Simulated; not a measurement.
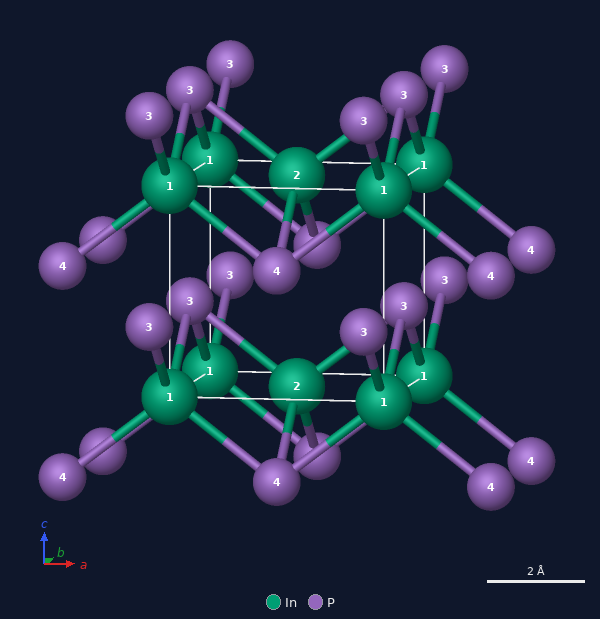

The starting point is a symmetric starting cell of InP (made from another compound by putting P in place of Bi). The picture is a ball-and-stick view of the cell of the calculation, seen slightly off an axis.

All numbers below come from an electronic-structure code, DFT r2SCAN, scalar-relativistic, plane waves, PAW. (plane-wave cutoff 500 eV; k-point mesh 10 × 10 × 10; occupations gaussian; smearing width 0.1 eV; no spin polarisation)

The variant: All lengths are scaled by +2.4 % (volume +7.4 %), the atoms keeping their fractional coordinates. No relaxation follows. The starting cell wasn't computed here and needn't be at equilibrium, so the pressure needn't be due to the change alone.

Question: What does the calculation give for the changed structure?

Answer: The pressure is −7.9 GPa (not all of it need come from the change, since the unchanged cell can be under pressure at this level too). The principal stresses (compression positive) are −10.7 GPa along c and −6.5 GPa across it. The largest forces, 1.9 eV/Å, act on P3 and P4; on P3 it points along −c. Near-neighbour distances before and after: In–P 2.857 → 2.925 Å. The space group stays P4/nmm (No. 129).

Drawn alike, the variant:

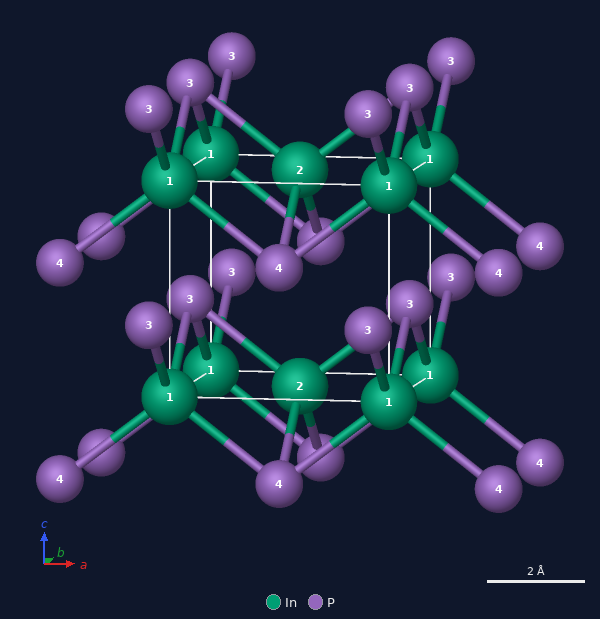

The r2SCAN single point behind this (4 atoms in its input) took 34 s of wall time on one thread of Arm Neoverse V2, with a peak memory of 0.73 GiB. Launch command: `dft run input.yaml --threads 1 --pin off --max-ram 2560MiB --backend cpu --events-out ev --progress --plain --runs-dir out`. The host was shared with other jobs. The program was a development build.
